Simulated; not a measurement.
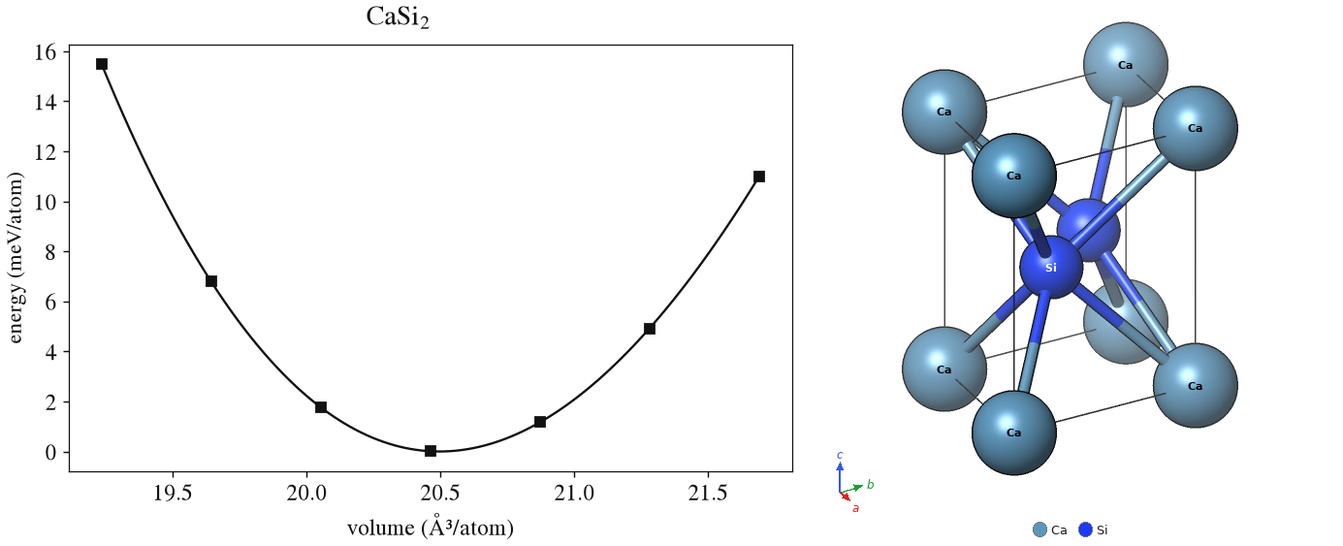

Plotted: energy against volume for CaSi₂, space group P6/mmm (No. 191). The conventional cell is drawn beside the plot.

Starting cell:
```
CELL_PARAMETERS angstrom
4.10271 0.00000 0.00000
-2.05135 3.55305 0.00000
0.00000 0.00000 4.21125
ATOMIC_POSITIONS crystal
Ca 0.00000 0.00000 0.00000
Si 0.66667 0.33333 0.50000
Si 0.33333 0.66667 0.50000
```

Calculation: plane-wave DFT, no spin polarisation; energies at scaled volumes of the given cell, shape and fractions fixed, counted from the fit's minimum, third-order Birch-Murnaghan fit. Level: PBE.

k mesh 8×8×6; occupations Fermi–Dirac; smearing width 0.05 eV; potentials built-in PAW; wave cutoff 420 eV; density cutoff 1680 eV.

From this curve and the settings, what does the calculation give for the pressure at the same points?

The pressure falls from 4.18 GPa at volume 19.23 Å³/atom to −2.81 GPa at 21.69 Å³/atom, and changes sign near 20.50 Å³/atom.

| volume (Å³/atom) | pressure (GPa) |
| --- | --- |
| 19.23 | 4.18 |
| 19.64 | 2.65 |
| 20.05 | 1.31 |
| 20.46 | 0.09 |
| 20.87 | −0.98 |
| 21.28 | −1.93 |
| 21.69 | −2.81 |

Note: the atomic fractions, and in a volume scan the shape, are frozen while scaling, which makes layered, chain and framework solids too stiff.

The PBE equation of state behind this (3 atoms in its input) took 12 s of wall time on 2 threads of Intel Xeon at 2.7 GHz. The host was shared with other jobs. The program was a development build.
